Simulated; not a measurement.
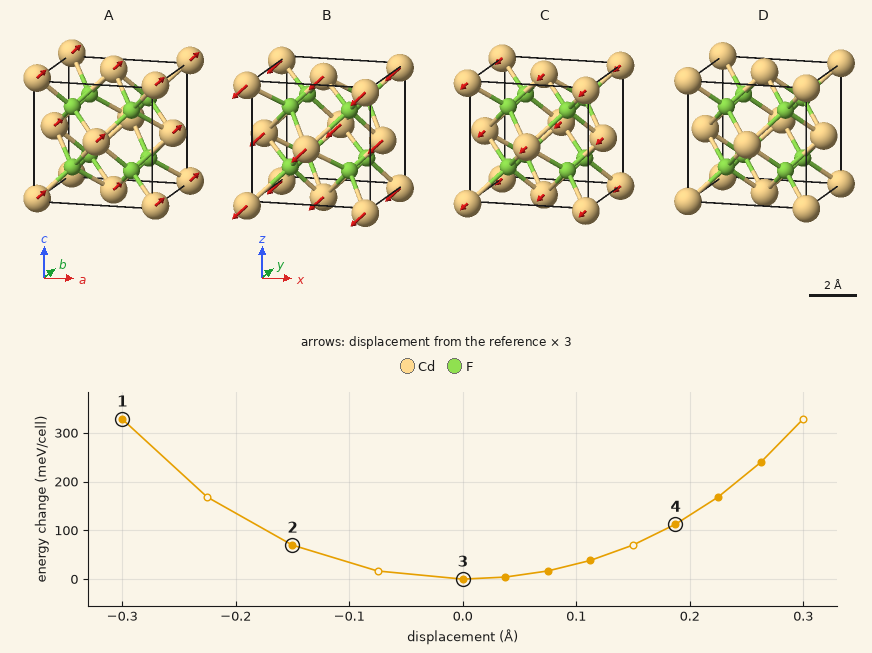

Energy scan for a crystal of CdF2 (Fm-3m), in which the whole Cd sublattice is shifted rigidly, along Cartesian [1 1 1], all else fixed. The frames are shuffled; the numbered points of the plot belong to them. Hollow markers are points alike by symmetry, not computed again. The picture is a ball-and-stick view of the conventional cell (4 times the calculation's cell), seen slightly off an axis. Red arrows: displacements from the reference. Lengths and directions refer to the drawn axes.

Level of theory: DFT LDA, scalar-relativistic, plane waves, PAW. Set-up: plane-wave cutoff 420 eV; k-point mesh 8 × 8 × 8; occupations gaussian; smearing width 0.05 eV; no spin polarisation. Energies (free energies at the smearing named) are counted from the relaxed crystal.

Question: Match the frames to the points.

Answer: Point 1 is frame B (the displacement −0.30 Å, 329 meV/cell); 2 is frame C (the displacement −0.15 Å, 70 meV/cell); 3 is frame D (the displacement 0.00 Å, 0 meV/cell); 4 is frame A (the displacement 0.1875 Å, 113 meV/cell). The lowest computed point lies at the displacement 0.00 Å (0 meV/cell). A fit over the points gives a curvature at zero of about 5.9 eV/Å² per cell. The well is symmetric. At the highest point the shortest interatomic distance is 1.99 Å, against 2.29 Å in the reference. The distortion takes the space group from Fm-3m to R3m.

Timing: 9 of the runs behind this (LDA single point; inputs of 3 atoms) needed 1.4 to 5.6 s of wall time each (median 5.5 s), on one thread (processor not recorded). The program was a development build.
